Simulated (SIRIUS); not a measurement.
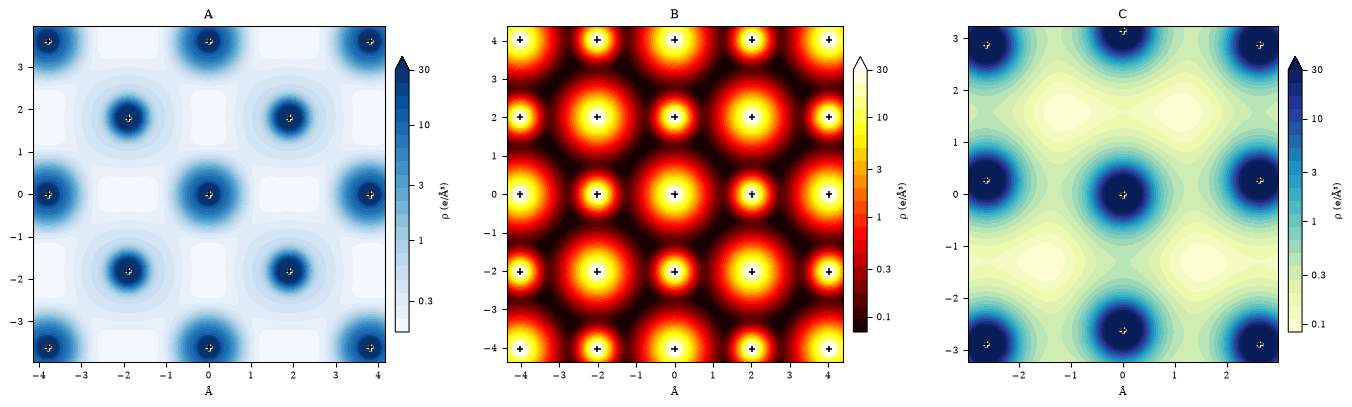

The electron density of 3 systems, each on a plane through atoms (crosses mark nuclei in the plane).

Level of theory: Kohn-Sham DFT of a periodic cell, PBEsol, all-electron FP-LAPW in SIRIUS.

System 1: Ge, the (001) plane of the conventional cell. Space group Fmmm; a structure from a database of computed crystals, not necessarily the ambient phase.

System 2: LiF, the (100) plane of the conventional cell. Space group Fm-3m.

System 3: TiSi, the (001) plane of the conventional cell. Space group Amm2; a structure from a database of computed crystals, not necessarily the ambient phase.

```
Ti Si
1.0
     3.79895    0.00000    0.00000
     0.00000    3.61339    0.00000
     0.00000    0.00000    4.27896
Ti Si
2 2
Direct
  0.00000 0.00000 0.04484
  0.00000 0.50000 0.54484
  0.50000 0.50000 0.05666
  0.50000 0.00000 0.55666
```

**Which map belongs to which system?**

Panel A is system 3, TiSi: the plane holds Ti and Si. Ti–Si (2.62 Å): ρ is about 0.29 e/Å³ halfway. Panel B is system 2, LiF: the plane holds F and Li. Li–F (2.01 Å): ρ is about 0.27 e/Å³ halfway. Panel C is system 1, Ge: the plane holds Ge. Ge–Ge (2.61 Å): the density is about 0.37 e/Å³ at the midpoint.

Run times: 3 timed runs behind this (PBEsol single point; inputs of 2 to 4 atoms) took 31 s to 4 min of wall time each, on 1 to 2 threads of Arm Neoverse V1. The hosts were shared with other jobs, which can slow a run.
